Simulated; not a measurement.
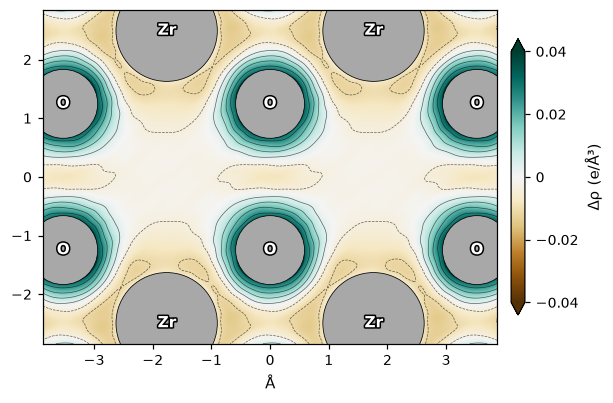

ZrO$_{2}$. Difference of the valence pseudo-densities of two functionals at the same geometry, on the (11̄0) plane of the calculation cell: one of PBEsol and r2SCAN less the other.

Space group Fm-3m; a cell that goes back to a database of computed crystals (as listed there, or changed since), not necessarily the ambient phase.

Both computed with an electronic-structure code (plane waves, PAW), on the same k-point mesh. Grey discs cover the atomic cores.

Question: Which was subtracted from which, and what does the map show?

Answer: It is r2SCAN less PBEsol. Against PBEsol, r2SCAN gives less density around Zr (−0.010 e/Å³ on average at 1.2 Å from the nucleus), more density around O (+0.019 e/Å³ on average at 0.7 Å from the nucleus) and a change of −0.009 e/Å³ at the midpoint of Zr–O.

Wall-clock times with 3 atoms in the input: PBEsol single point, 1.3 s; r2SCAN single point, 2.5 s. They ran on one thread of Intel Xeon at 2.3 GHz. Each time covers all that its run computed. The hosts were shared with other jobs. The program was a development build.
